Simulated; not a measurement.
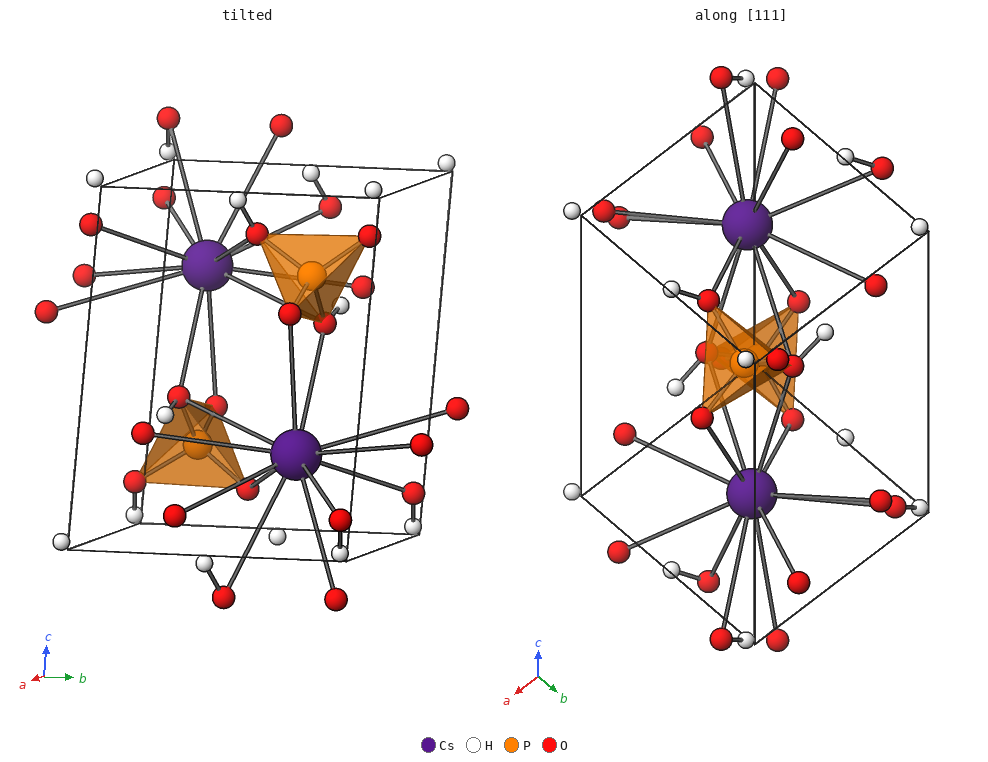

Structure drawing (polyhedral), viewed slightly off an axis and along [111]. The conventional unit cell is outlined; an atom on or near a face, edge or corner is repeated at each equivalent position. Some atoms of the next cells are drawn as well.

Summary of the structure:

The formula is CsPH2O4. The structure has P2_1 (No. 4) symmetry and a primitive monoclinic lattice. Content of the cell: 2 Cs, 2 P, 4 H, 8 O (Z = 2).

The cell started as a structure listed in the Materials Project. Earlier steps of the study may have refined or changed the cell and positions. It was the input of a calculation with the program.

At this level of theory the cell isn't at rest (compressed, at 5 GPa and force components up to 0.8 eV/Å), so its distances can differ from those at equilibrium, the more so the softer the solid.

Timing: the run behind this (16 atoms in its input) took 4.7 min of wall time on one thread of AMD EPYC 7R13 (Zen 3). The host was shared, and the program was a development build.
